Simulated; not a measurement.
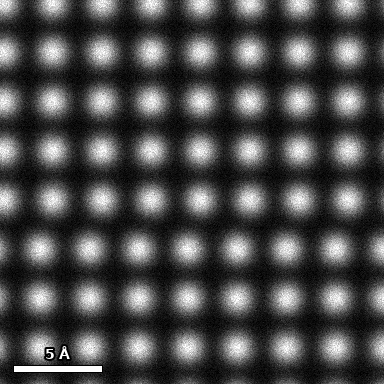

HAADF-like image of Co (I4/mmm, No. 139) along [001]. Simulated incoherent Z contrast: every atom adds Z^1.7 spread by a probe of 1.30 Å full width; channelling and multiple scattering are left out. The display is stretched by a gamma of 0.8; percentages refer to the linear signal. Shot noise was added.

One planar defect was built into the perfect crystal by geometry alone, without relaxation. Host structure: the geometry given to an electronic-structure calculation, possibly off equilibrium.

Find the planar defect and say what kind it is.

A planar fault (a stacking fault) runs horizontally about 13 Å below the top edge. The part above it is shifted along the boundary by 1/4 of the 2.82 Å repeat of the rows (0.7 Å to the right, the same as 2.1 Å to the left); both parts keep the same orientation.

Cost: the calculation behind this (2 atoms in its input) was stopped at its time limit after 15 min of wall time on 2 threads (processor not recorded). The program was a development build.
